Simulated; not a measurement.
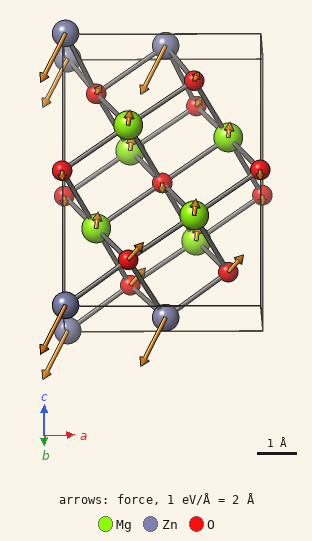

Starting geometry of solid Mg$_{2}$ZnO$_{3}$ (set up in P1) with the computed forces as orange arrows. Style: ball-and-stick. Shown: the conventional cell (2 times the calculation's cell), from a free direction. Lengths and directions refer to the drawn axes.

Case: all Zn atoms moved 0.1 Å in one direction; relaxed back.

Method: DFT LDA, scalar-relativistic, plane waves, PAW. Settings: plane-wave cutoff 420 eV; k-point mesh 12 × 12 × 4; occupations gaussian; smearing width 0.05 eV; no spin polarisation; cell and atoms relaxed; force threshold 0.01 eV/Å; at most 80 steps.

**What follows when this structure is relaxed?**

It isn't relaxed: the largest force vector, on the Zn atom, is 0.75 eV/Å. The final displacements follow the starting forces only in part (cosine between the two patterns 0.71). After 3 accepted moves (5 points after the start) the energy has fallen by 28.3 meV per cell of the calculation. Largest force component: 0.67 eV/Å at the start, 0.0018 eV/Å at the end. The pressure goes from 0.33 to 0.00 GPa. The line search rejected the trial step at point 3 of the run, counted from 0. At 1 point the geometry stayed and the basis and grid were re-selected for the new cell (energy shift of less than 0.05 meV per cell of the calculation at most each time). The atom that moves furthest is the Zn atom (0.083 Å along [−3 −1 −1]). Largest moves by element: Zn 0.083 Å, Mg 0.017 Å, O 0.017 Å. The cell stays as it was. Near-neighbour distances that change, for instance: O–Zn 2.204 → 2.108 Å, O–Zn 2.012 → 2.108 Å, O–Zn 2.137 → 2.108 Å, O–Zn 2.083 → 2.108 Å. Bond angles that change, for instance: O–Zn–O 174.8° → 180.0°, O–Zn–O 94.3° → 90.8°, O–Zn–O 87.5° → 90.8°. The space group (tolerance 0.01 Å) goes from P1 (No. 1) to P-3m1 (No. 164). The run took 5 min on 1 thread of Arm Neoverse V1, on a shared host, peak memory 0.62 GiB.
